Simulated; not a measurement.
NaNbO3

```yaml
crystal:
  lattice:
    - [3.97640, 0.00000, 0.00000]
    - [0.00000, 3.97640, 0.00000]
    - [0.00000, 0.00000, 3.97640]
  atoms:
    - { symbol: Na, position: [0.00000, 0.00000, 0.00000] }
    - { symbol: Nb, position: [0.50000, 0.50000, 0.50000] }
    - { symbol: O, position: [0.50000, 0.50000, 0.00000] }
    - { symbol: O, position: [0.00000, 0.50000, 0.50000] }
    - { symbol: O, position: [0.50000, 0.00000, 0.50000] }
```

Space group Pm-3m.

Theory: DFT PBE, scalar-relativistic, plane waves, PAW.

> What can the converged valence pseudo-density and electron localisation function tell about the bonding?

Nb–O (1.99 Å): ρ is about 0.88 e/Å³ halfway; the ELF peaks at about 0.85 in the valence shell of O, 0.6 Å from its nucleus, and drops to about 0.20 between the two atoms; no localised pair shows between them.
Na–O (2.81 Å): ρ is about 0.06 e/Å³ halfway, with its minimum of 0.05 e/Å³ about 1.2 Å from Na; the ELF is about 0.10 at the midpoint (a largely ionic contact).

> Metal or insulator at this level of theory?

It is gapped, with a Kohn–Sham gap of 1.7 eV at the computed k-points, an upper bound to the gap of this method.

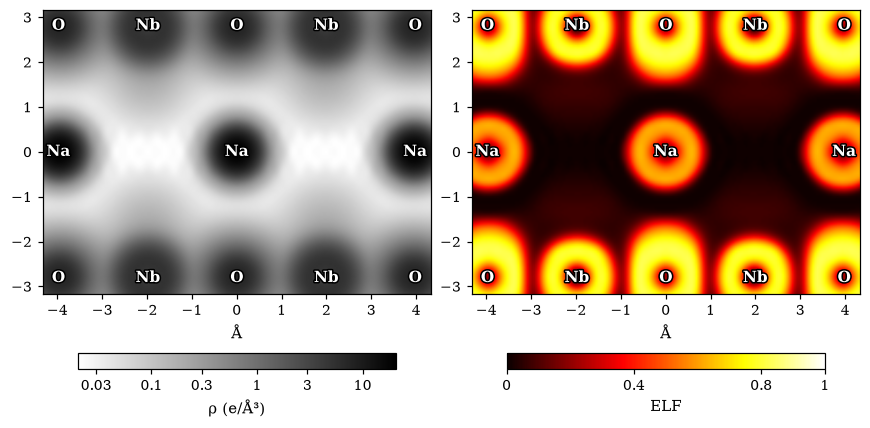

Computed valence pseudo-density and electron localisation function on the (101̄) plane of the conventional cell, in this order. 

The density is the valence pseudo-density of a PAW calculation; it isn't the true density close to the nuclei.

Timing: a run of the PBE cell relaxation behind this (5 atoms in its input) took 5 s of wall time on one thread of Intel Xeon Platinum 8488C (Sapphire Rapids). The command was `dft run input.yaml --threads 1 --pin off --max-ram 2560MiB --backend cpu --events-out ev --progress --plain --runs-dir out`. The host was shared, so the time is rough. The program was a development build.
